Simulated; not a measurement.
## Run report: Pt$_{12}$S, geometry relaxation (part 2 of 3)

Continued. System: Pt$_{12}$S (slab, 13 atoms in the cell). Method: DFT PBE+D3(BJ), scalar-relativistic, plane waves, PAW, no spin polarisation; cutoff 420 eV, 6×6×1 k-mesh, Gaussian smearing of 0.1 eV. The structure derives from an entry of the Crystallography Open Database. The input holds or restrains some coordinates.

Geometry of the input (Å; fractional positions):
```
4.8115  0.0000  0.0000
-2.4058  4.1669  0.0000
0.0000  0.0000  25.8045
Pt 0.0000  0.3333  0.3294
Pt 0.3333  0.0000  0.3294
Pt 0.6667  0.6667  0.3294
Pt 0.3333  0.3333  0.4173
Pt 0.6667  0.0000  0.4173
Pt 0.0000  0.6667  0.4173
Pt 0.6667  0.3333  0.5049
Pt 0.0000  0.0000  0.5049
Pt 0.3333  0.6667  0.5049
Pt 0.0000  0.3333  0.5941
Pt 0.3333  0.0000  0.5941
Pt 0.6667  0.6667  0.5941
S  0.3333  0.0000  0.6878
```

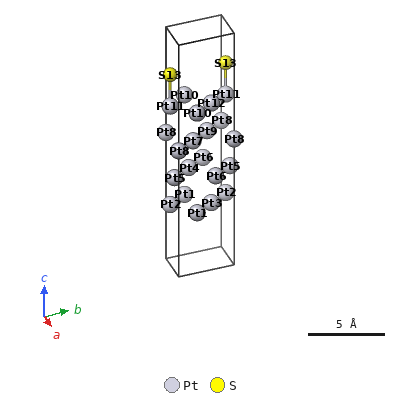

**Figure 1.** The geometry at step 5 of the log (ball-and-stick view of the cell of the calculation, with the vacuum cut short, seen slightly off an axis; atoms are numbered from 1 in the order of the input).

The program's output, continued:
```
SCF iter   1: F=—  HF=-151181.681949 eV  |F-HF|=—  |Δ(HF+E_count)|=         —  Δρ=3.21e-3  dr2=1.40e-1  ethr=5.79e-4  p=-0.011 e·Å  D=-3.96e-3 V/Å  ΔV_dip=0.10 eV  dr2_dipole=6.11e-2  V_vac-E_F(+/−)=5.79/5.68 eV  ⟨swp⟩=3.1  Hψ=1705  notcnv=0  defer=82
efield: sawtooth ramp at fractional position 0.9586 (handed on by an earlier solve), width 0.1000; the density the first Hamiltonian is built on has a dipole p = -0.011 e·Å; the dipole correction subtracts the counter field D = -3.96e-3 V/Å, which shifts the + side's vacuum level by +0.10 eV against the − side's; the planar-averaged density in the ramp window peaks in size at 2.9e-6 e/Å³
preconditioner: auto → LDOS  [metal: Δε(μ)=0.011 eV  Ē_g=7.542 eV  σ=0.100 eV  W_gap=0.06  n_scr=108 (ndim 8)  ℏωp=18.3 eV  f_vac=0.561  D(μ)=29.03/eV (n_scr^D=308)  β→1.0]
SCF iter   2: F=—  HF=-151181.678788 eV  |F-HF|=—  |Δ(HF+E_count)|=   3.16e-3  Δρ=1.12e-3  dr2=4.02e-2  ethr=6.31e-5  p=-0.013 e·Å  D=-4.69e-3 V/Å  ΔV_dip=0.12 eV  dr2_dipole=1.60e-2  V_vac-E_F(+/−)=5.80/5.68 eV  ⟨swp⟩=2.0  Hψ=1444  notcnv=0  defer=82
SCF iter   3: F=—  HF=-151181.677943 eV  |F-HF|=—  |Δ(HF+E_count)|=   8.45e-4  Δρ=9.39e-4  dr2=8.66e-3  ethr=1.81e-5  p=-0.013 e·Å  D=-4.68e-3 V/Å  ΔV_dip=0.12 eV  dr2_dipole=7.93e-5  V_vac-E_F(+/−)=5.80/5.68 eV  ⟨swp⟩=2.0  Hψ=1523  notcnv=0  defer=82
SCF iter   4: F=—  HF=-151181.675835 eV  |F-HF|=—  |Δ(HF+E_count)|=   2.11e-3  Δρ=2.03e-4  dr2=7.81e-4  ethr=3.90e-6  p=-0.014 e·Å  D=-4.79e-3 V/Å  ΔV_dip=0.12 eV  dr2_dipole=2.33e-4  V_vac-E_F(+/−)=5.80/5.68 eV  ⟨swp⟩=2.9  Hψ=1785  notcnv=0  defer=82
SCF iter   5: F=—  HF=-151181.675235 eV  |F-HF|=—  |Δ(HF+E_count)|=   6.00e-4  Δρ=9.66e-5  dr2=1.40e-4  ethr=3.52e-7  p=-0.014 e·Å  D=-4.79e-3 V/Å  ΔV_dip=0.12 eV  dr2_dipole=5.22e-5  V_vac-E_F(+/−)=5.80/5.68 eV  ⟨swp⟩=2.4  Hψ=1361  notcnv=0  defer=82
SCF iter   6: F=—  HF=-151181.675230 eV  |F-HF|=—  |Δ(HF+E_count)|=   4.96e-6  Δρ=5.05e-5  dr2=3.56e-5  ethr=6.29e-8  p=-0.014 e·Å  D=-4.78e-3 V/Å  ΔV_dip=0.12 eV  dr2_dipole=1.98e-6  V_vac-E_F(+/−)=5.80/5.68 eV  ⟨swp⟩=1.7  Hψ=1171  notcnv=0  defer=82
SCF iter   7: F=—  HF=-151181.675228 eV  |F-HF|=—  |Δ(HF+E_count)|=   1.59e-6  Δρ=3.51e-5  dr2=1.88e-5  ethr=1.60e-8  p=-0.014 e·Å  D=-4.78e-3 V/Å  ΔV_dip=0.12 eV  dr2_dipole=3.33e-7  V_vac-E_F(+/−)=5.80/5.68 eV  ⟨swp⟩=1.1  Hψ=864  notcnv=0  defer=82
SCF iter   8: F=-151181.675228 eV  HF=-151181.675229 eV  |F-HF|=8.59e-7  |Δ(HF+E_count)|=   1.29e-6  Δρ=1.64e-5  dr2=3.40e-6  ethr=2.05e-9  p=-0.014 e·Å  D=-4.80e-3 V/Å  ΔV_dip=0.12 eV  dr2_dipole=1.34e-8  V_vac-E_F(+/−)=5.80/5.68 eV  ⟨swp⟩=20.4  Hψ=9315  notcnv=0
SCF 4 converged in 8 iterations: F = -151181.675228 eV  dr2 = 3.40e-6
relax step   4: F+E_penalty+E_count = -151181.67522839 eV  Δ(F+E_penalty+E_count) = -1.155e-2 eV  max|allowed force component| = 3.060e-2 eV/Å  Δτ_max = 0.0504 Å  (8 SCF iters, dr2 threshold 4.55e-6 eV, accepted)
SCF iter   1: F=—  HF=-151181.675990 eV  |F-HF|=—  |Δ(HF+E_count)|=         —  Δρ=3.70e-4  dr2=2.02e-3  ethr=6.47e-6  p=-0.014 e·Å  D=-4.80e-3 V/Å  ΔV_dip=0.12 eV  dr2_dipole=7.75e-4  V_vac-E_F(+/−)=5.80/5.68 eV  ⟨swp⟩=2.0  Hψ=1636  notcnv=0  defer=31
efield: sawtooth ramp at fractional position 0.9586 (handed on by an earlier solve), width 0.1000; the density the first Hamiltonian is built on has a dipole p = -0.014 e·Å; the dipole correction subtracts the counter field D = -4.80e-3 V/Å, which shifts the + side's vacuum level by +0.12 eV against the − side's; the planar-averaged density in the ramp window peaks in size at 2.8e-6 e/Å³
preconditioner: auto → LDOS  [metal: Δε(μ)=0.010 eV  Ē_g=7.536 eV  σ=0.100 eV  W_gap=0.06  n_scr=108 (ndim 8)  ℏωp=18.3 eV  f_vac=0.561  D(μ)=29.20/eV (n_scr^D=308)  β→1.0]
SCF iter   2: F=—  HF=-151181.675934 eV  |F-HF|=—  |Δ(HF+E_count)|=   5.61e-5  Δρ=9.60e-5  dr2=1.27e-4  ethr=9.08e-7  p=-0.014 e·Å  D=-4.74e-3 V/Å  ΔV_dip=0.12 eV  dr2_dipole=3.31e-5  V_vac-E_F(+/−)=5.80/5.68 eV  ⟨swp⟩=1.3  Hψ=1167  notcnv=0  defer=32
SCF iter   3: F=—  HF=-151181.675939 eV  |F-HF|=—  |Δ(HF+E_count)|=   5.34e-6  Δρ=6.48e-5  dr2=9.26e-5  ethr=5.74e-8  p=-0.013 e·Å  D=-4.68e-3 V/Å  ΔV_dip=0.12 eV  dr2_dipole=1.31e-5  V_vac-E_F(+/−)=5.80/5.68 eV  ⟨swp⟩=3.0  Hψ=1790  notcnv=0  defer=32
SCF iter   4: F=—  HF=-151181.675414 eV  |F-HF|=—  |Δ(HF+E_count)|=   5.25e-4  Δρ=2.51e-5  dr2=4.89e-6  ethr=4.17e-8  p=-0.013 e·Å  D=-4.69e-3 V/Å  ΔV_dip=0.12 eV  dr2_dipole=1.11e-8  V_vac-E_F(+/−)=5.80/5.68 eV  ⟨swp⟩=2.0  Hψ=1373  notcnv=0  defer=32
SCF iter   5: F=—  HF=-151181.675415 eV  |F-HF|=—  |Δ(HF+E_count)|=   1.55e-6  Δρ=1.34e-5  dr2=3.31e-6  ethr=2.20e-9  p=-0.013 e·Å  D=-4.69e-3 V/Å  ΔV_dip=0.12 eV  dr2_dipole=5.67e-8  V_vac-E_F(+/−)=5.80/5.68 eV  ⟨swp⟩=3.3  Hψ=1736  notcnv=0  defer=32
SCF iter   6: F=—  HF=-151181.675416 eV  |F-HF|=—  |Δ(HF+E_count)|=   2.67e-7  Δρ=9.97e-6  dr2=1.51e-6  ethr=1.49e-9  p=-0.013 e·Å  D=-4.69e-3 V/Å  ΔV_dip=0.12 eV  dr2_dipole=7.33e-8  V_vac-E_F(+/−)=5.80/5.68 eV  ⟨swp⟩=2.0  Hψ=1026  notcnv=0  defer=32
SCF iter   7: F=—  HF=-151181.675416 eV  |F-HF|=—  |Δ(HF+E_count)|=   5.90e-7  Δρ=5.50e-6  dr2=3.64e-7  ethr=6.80e-10  p=-0.013 e·Å  D=-4.70e-3 V/Å  ΔV_dip=0.12 eV  dr2_dipole=3.55e-8  V_vac-E_F(+/−)=5.80/5.68 eV  ⟨swp⟩=2.1  Hψ=1086  notcnv=0  defer=32
iter 8 did not close the SCF: its close was put off until two iterations running show no level that it waits for move by more than its bar (scf_convergence_deferred on its scf_iter line)
SCF iter   8: F=-151181.675416 eV  HF=-151181.675416 eV  |F-HF|=1.95e-8  |Δ(HF+E_count)|=   1.72e-7  Δρ=1.97e-6  dr2=6.19e-8  ethr=4.50e-11  p=-0.013 e·Å  D=-4.70e-3 V/Å  ΔV_dip=0.12 eV  dr2_dipole=2.81e-9  V_vac-E_F(+/−)=5.80/5.68 eV  ⟨swp⟩=17.1  Hψ=7541  notcnv=0
iter 9 did not close the SCF: its close was put off until two iterations running show no level that it waits for move by more than its bar (scf_convergence_deferred on its scf_iter line)
SCF iter   9: F=-151181.675416 eV  HF=-151181.675416 eV  |F-HF|=3.20e-9  |Δ(HF+E_count)|=   1.90e-8  Δρ=8.53e-7  dr2=1.89e-8  ethr=2.79e-11  p=-0.013 e·Å  D=-4.70e-3 V/Å  ΔV_dip=0.12 eV  dr2_dipole=9.81e-13  V_vac-E_F(+/−)=5.80/5.68 eV  ⟨swp⟩=11.1  Hψ=6741  notcnv=0
SCF iter  10: F=-151181.675416 eV  HF=-151181.675416 eV  |F-HF|=1.83e-9  |Δ(HF+E_count)|=   5.82e-9  Δρ=4.34e-7  dr2=6.87e-9  ethr=8.52e-12  p=-0.013 e·Å  D=-4.70e-3 V/Å  ΔV_dip=0.12 eV  dr2_dipole=2.87e-11  V_vac-E_F(+/−)=5.80/5.68 eV  ⟨swp⟩=9.1  Hψ=6281  notcnv=0
SCF 5 converged in 10 iterations: F = -151181.675416 eV  dr2 = 6.87e-9
relax step   5: F+E_penalty+E_count = -151181.67541637 eV  Δ(F+E_penalty+E_count) = -1.880e-4 eV  max|allowed force component| = 8.027e-3 eV/Å  Δτ_max = 0.0050 Å  (10 SCF iters, accepted)
```

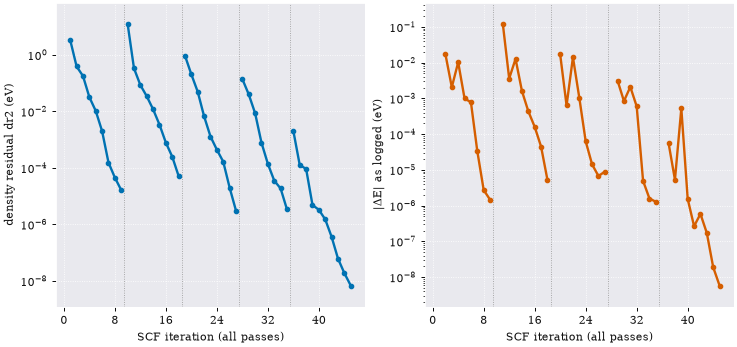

**Figure 2.** Convergence of the self-consistent field: density residual dr2 and size of the energy change against the SCF iteration. The dotted lines part the SCF passes of the relaxation: geometry steps, rejected trials and re-solves on a re-selected basis. The 5 passes take 8 to 10 iterations each, 45 in all.

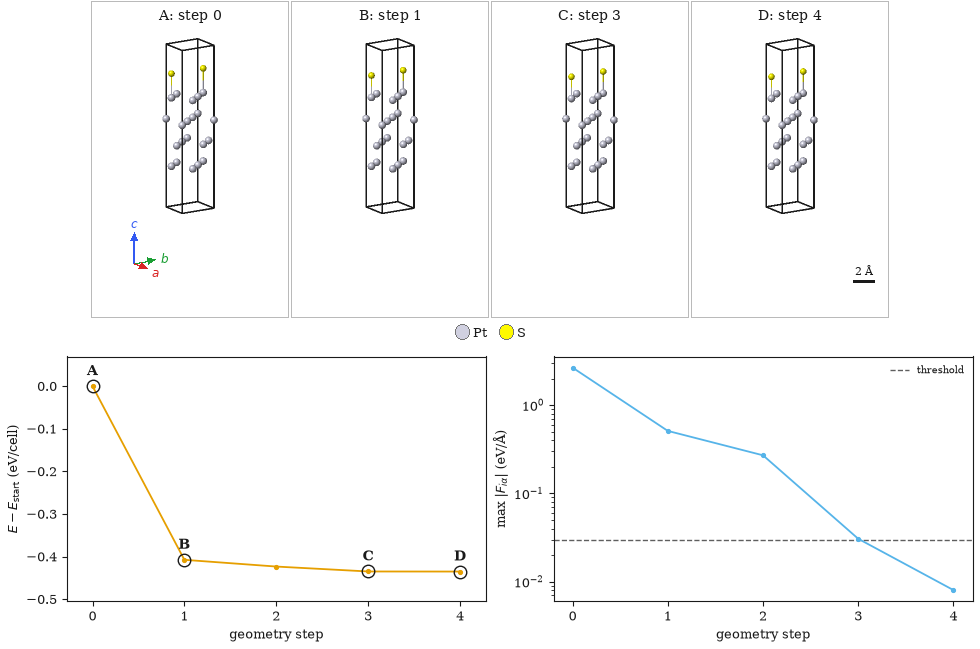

**Figure 3.** Frames of the restrained relaxation (ball-and-stick view of the cell of the calculation, with the vacuum cut short, seen slightly off an axis) above the curves, on which the letters mark them (the first geometry is step 0 here and step 1 in the log).

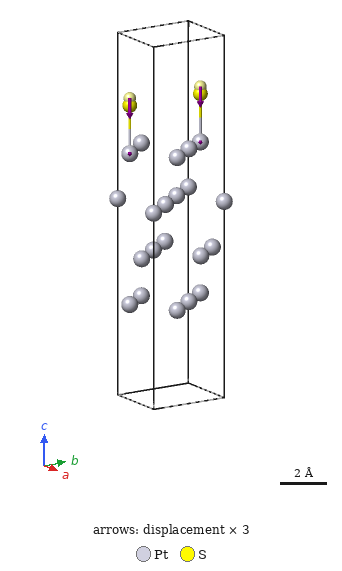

**Figure 4.** Start (faint) and end (solid) with the displacements as pink arrows, magnified 3 times (ball-and-stick view of the cell of the calculation, with the vacuum cut short, seen slightly off an axis). The energy falls by 0.435 eV per cell of the calculation in 4 geometry steps. Largest force component left free by the constraints: 2.7 eV/Å at the start, 0.008 eV/Å at the end. The largest move is that of S13, 0.32 Å. Largest moves by element: S 0.32 Å, Pt 0.06 Å. The cell doesn't change. Among the contacts that change: Pt11–S13 2.420 → 2.165 Å. (Atoms are counted from 1 in the order of the input.)

```
WARN: The output density's exchange-correlation potential varies sharply where the density is thin. Do not read a vacuum level from v_tot or v_xc, or from such a field of the output density. On a cell that repeats whose density bears no net charge and no dipole along the vacuum's axis use v_es (v_loc + v_h of the components); under efield.dipole_correction with no amplitude use v_es + v_field, which holds any external_charges[].barrier, or the levels of the report's work_function block, which leave it out; under a non-zero efield.amplitude the vacuum is tilted and has no level; on a cell that repeats and bears such a dipole with no correction it is tilted too, and efield.dipole_correction with no amplitude gives each side of its ramp a level where efield: is served; in a cell that repeats whose density bears a net charge (total_charge, or a fill off its count) it is curved and has none; of a slab under crystal.periodic whose density bears no net charge use v_es, which has a level on each side, short of where the two are joined; of another it falls or rises all the way out and has none; of a slab beside external_charges read slab_vacuum_level instead, which it has where they leave it neutral. The grid or the basis barely resolves most such structure, and the values can differ between equally converged runs; as a rule a tighter scf.convergence.dr2_threshold does not remove it. Where the density itself ripples (under the LDA too) a higher basis.ecutwfc lessens it. The files hold the spikes' plane waves up to the density's cutoff. Files: v_tot_of_output_density and the like, and their columns of v_z.tsv (output.write_potential); v_xc_of_output_density and the like, and their columns of v_comp_z.tsv (output.write_potential_components). Measured: with its Gaussian average of σ = 0.25 Å subtracted twice, the exchange-correlation potential is over 0.1 eV at 125 of the grid points where the equally averaged density (valence and model cores) is under 1e-3 e/Å³, and 0.216 eV at the most among them, at an averaged density of 1.0e-3 e/Å³. The input density's (outcome.potential() and, of a run that writes arrays, v_tot and v_xc) is over 0.1 eV, so measured, at 122 points of its own thin density, 0.215 eV at the most. See output.write_potential in the manual, Limitations
SCF converged after 10 iterations
Free energy (F): -151181.675416 eV
Harris-Foulkes:  -151181.675416 eV  (|F-HF|=1.83e-9)
Internal energy: -151181.529451 eV  (E = F + TS)
E sigma→0 (E₀):  -151181.602434 eV
Entropy (-TS):   -0.145965 eV (-11.228 meV/atom)
Fermi energy:    4.847449 eV
Dipole field:    D = -0.004698 V/Å  (p = -0.013432 e·Å, saw-weighted, corrected)
Work function:   Φ+ = 5.7975 eV   Φ− = 5.6763 eV
Levels:          The Fermi level and band energies are counted from a zero that moves with the ramp; work functions are not
--- Per-component energies (eV) ---
  E_band       = -5495.692498
  E_kinetic    = 7750.159059
  E_local      = -409782.237447  (includes V_loc(G=0)·N_el)
  E_nonlocal   = 2429.061576
  E_hartree    = 200643.943157
  E_xc         = -3231.613964
  E_vxc        = -3711.883891  (∫ρ·V_xc dr)
  E_paw        = -114048.697763  (= ΣΔE_a)
  E_vpaw       = -3467.597936  (= ΣTr[D̂ρ^β])
  E_aug_tail   = 0.002425  (compensation charges beyond the density's cutoff)
  E_efield     = 0.000032  (sawtooth field / dipole correction)
  E_vefield    = -1.115527  (∫n·V_field dr)
  E_ewald      = 165065.200306
  E_disp       = -7.346830  (pairwise vdW)
  E_smearing   = -0.145965  (= −TS)
  E_closure    = 0.000000  (closes the sum)
  Σ components = -151181.675416   (vs F -151181.675416, Δ=0.00e0)
--- Forces (eV/Å), atoms counted from 1 ---
  atom   1  Pt     0.00000000     0.00000000    -0.26652884
  atom   2  Pt     0.00000000    -0.00000000    -0.30256742
  atom   3  Pt     0.00000000    -0.00000000    -0.26652884
  atom   4  Pt     0.00772131    -0.01337370     0.28366796
  atom   5  Pt    -0.01544262     0.00000000     0.28366796
  atom   6  Pt     0.00772131     0.01337370     0.28366796
  atom   7  Pt     0.00203945     0.00353242    -0.00802742
  atom   8  Pt    -0.00407889     0.00000000    -0.00802742
  atom   9  Pt     0.00203945    -0.00353242    -0.00802742
  atom  10  Pt    -0.00000000     0.00000000     0.00251881
  atom  11  Pt    -0.00000000     0.00000000     0.00650927
  atom  12  Pt    -0.00000000    -0.00000000     0.00251881
  atom  13  S     -0.00000000     0.00000000    -0.00284063
  max |Σ_I F_I| component: 2.78e-6 eV/Å
--- Band table (eV; the first three rows and the last of 7) ---
  k-point 0: bands = ["-94.1181", "-93.6465", "-93.6205", "-93.6205", "-93.6042", "-93.5815", "-93.5815", "-93.1366", "-93.1132", "-93.1110", "-93.0041", "-92.9879", "-48.5803", "-48.2311", "-48.2311", "-47.9953", "-47.9740", "-47.9740", "-47.9693", "-47.9603", "-47.9442", "-47.9442", "-47.8943", "-47.8810", "-47.7935", "-47.7935", "-47.7911", "-47.7911", "-47.7631", "-47.7002", "-47.7002", "-47.6481", "-47.6481", "-47.5237", "-47.5237", "-47.5122", "-47.5122", "-47.4034", "-47.4034", "-47.2786", "-47.2786", "-47.2271", "-47.2271", "-47.1433", "-47.1090", "-47.0997", "-47.0598", "-47.0326", "-7.5321", "-4.7346", "-3.3963", "-2.3541", "-2.2249", "-0.7155", "-0.7155", "-0.7078", "-0.5880", "-0.5880", "-0.5424", "-0.2259", "-0.1341", "-0.1341", "0.0230", "0.0230", "0.3125", "0.3294", "0.4265", "0.7214", "0.7214", "0.8924", "1.0409", "1.1135", "1.1135", "1.1619", "1.1619", "1.2149", "1.2149", "1.3088", "1.3088", "1.5152", "1.5992", "1.5992", "1.7873", "1.7873", "1.8906", "1.8906", "1.9077", "1.9077", "1.9466", "1.9466", "2.4688", "2.8029", "2.8908", "2.9514", "2.9514", "3.2254", "3.2254", "3.2507", "3.2507", "3.5667", "3.5667", "4.1649", "4.1649", "4.1702", "4.2350", "4.3964", "4.3964", "4.4737", "4.5400", "4.5400", "4.5434", "4.7388", "4.7388", "4.8153", "4.8153", "5.1555", "7.2085", "9.6709", "9.7289", "9.7289", "9.7563", "9.7664", "9.7664", "10.2829", "10.3587", "10.4745", "10.8975", "11.3193", "11.4937", "11.4937", "11.6349", "11.6349", "11.7064", "12.2801"]
```

Timing: the PBE+D3(BJ) relaxation behind this (13 atoms in its input) took 59 s on 4 threads of Intel Xeon Platinum 8488C (Sapphire Rapids), with a peak memory of 1.7 GiB. Command: `dft run input.yaml --threads 4 --pin off --max-ram 10240MiB --backend cpu --events-out ev --progress --plain --runs-dir out`. The host was shared, so the time is rough. The program was a development build.
